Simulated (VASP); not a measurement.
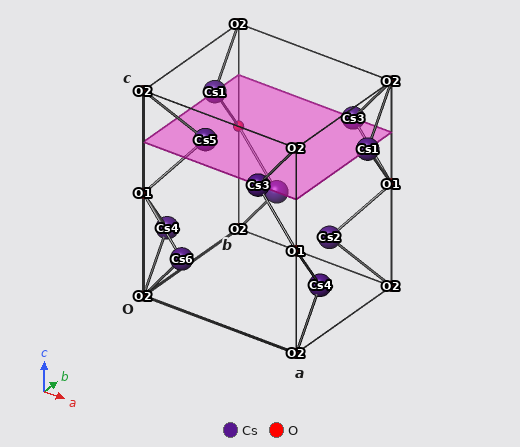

For Cs3O, an entry of the Crystallography Open Database, as set up for an electronic-structure calculation: the shaded plane is a symmetry element of the crystal. The drawing is computed from the coordinates (standard cell, symmetry found to 0.002 Å).

a = 8.780 Å, b = 8.780 Å, c = 7.520 Å, α = 90.00°, β = 90.00°, γ = 120.00°.

| atom | x | y | z |
| --- | --- | --- | --- |
| Cs1 | 0.0000 | 0.7500 | 0.7500 |
| Cs2 | 0.7500 | 0.7500 | 0.2500 |
| Cs3 | 0.7500 | 0.0000 | 0.7500 |
| Cs4 | 0.0000 | 0.2500 | 0.2500 |
| Cs5 | 0.2500 | 0.2500 | 0.7500 |
| Cs6 | 0.2500 | 0.0000 | 0.2500 |
| O1 | 0.0000 | 0.0000 | 0.5000 |
| O2 | 0.0000 | 0.0000 | 0.0000 |

> Is it a mirror or a glide plane, and what is the operation?

It is a mirror plane, parallel to (0 0 1), through (1/2, 1/2, 3/4): x, y, z → x, y, −z+3/2.

> Onto which atom does it carry each atom (up to whole multiples of a, b and c)?

Cs1 → Cs1, Cs2 → Cs2, Cs3 → Cs3, Cs4 → Cs4, Cs5 → Cs5, Cs6 → Cs6, O1 → O2, O2 → O1.

Timing: the PBE single point behind this (8 atoms in its input) took 7.5 min on one MPI rank of Intel Xeon 6975P-C (Granite Rapids). Command: `mpirun -np 1 vasp_std > vasp.out`. The host was shared with other jobs.
